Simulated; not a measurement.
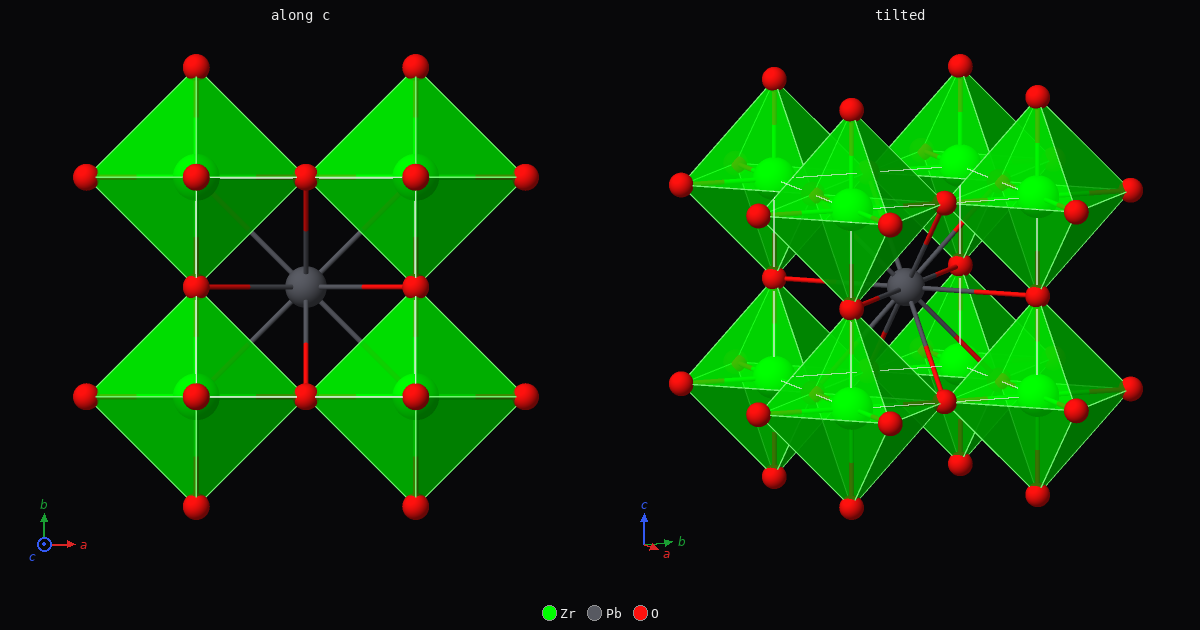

Crystal structure, polyhedral style, seen along the c axis and slightly off an axis. Lines trace the edges of the simulation cell. Some atoms of the next cells are drawn as well.

Here is the input:
```yaml
crystal:
  lattice:
    - [4.0994530844, 0.0, 0.0]
    - [0.0, 4.0994530844, 0.0]
    - [0.0, 0.0, 4.0994530844]
  atoms:
    - { symbol: Zr, position: [0.0, 0.0, 0.0] }
    - { symbol: Pb, position: [0.5, 0.5, 0.5] }
    - { symbol: O, position: [0.5, 0.0, 0.0] }
    - { symbol: O, position: [0.0, 0.0, 0.5] }
    - { symbol: O, position: [0.0, 0.5, 0.0] }
basis:
  ecutwfc: 420
kpoints:
  mp_grid: { grid: [6, 6, 6] }
hamiltonian:
  xc: pbesol
scf:
  occupations: { method: gaussian, width: 0.02 }
output:
  forces: true
  stress: true
  eigenvalues: true
  write_density: true
  write_potential: true
  elf: true
  volumetric_format: npy
```
Run as:
```sh
dft run input.yaml --threads 1 --pin off --max-ram 2560MiB --backend cpu --events-out ev --progress --plain --runs-dir out
```

Run with DFT PBEsol, scalar-relativistic, plane waves, PAW and these settings: a 420 eV plane-wave basis, a 6×6×6 grid in reciprocal space, Gaussian smearing of 0.02 eV, no spin polarisation.

What is the band gap, if any?

Answer. A semiconductor at this level, with a gap of 2.37 eV on the k-mesh (the true edges may lie between mesh points, so the gap can be somewhat smaller).

How far is the cell from zero pressure?

Answer. The computed pressure is 5.5 GPa (compressed: it would expand).

Provenance: a structure listed in the Materials Project. The cell was then strained or its atoms displaced on purpose. A calculation with the program used it as input.

At this level of theory the cell isn't at rest (compressed, at 6 GPa), so its distances can differ from those at equilibrium, the more so the softer the solid.

Timing: the PBEsol single point behind this (5 atoms in its input) took 1.7 s on one thread of Intel Xeon 6975P-C (Granite Rapids), with a peak memory of 0.43 GiB. The host was shared, so the time is rough. The program was a development build.
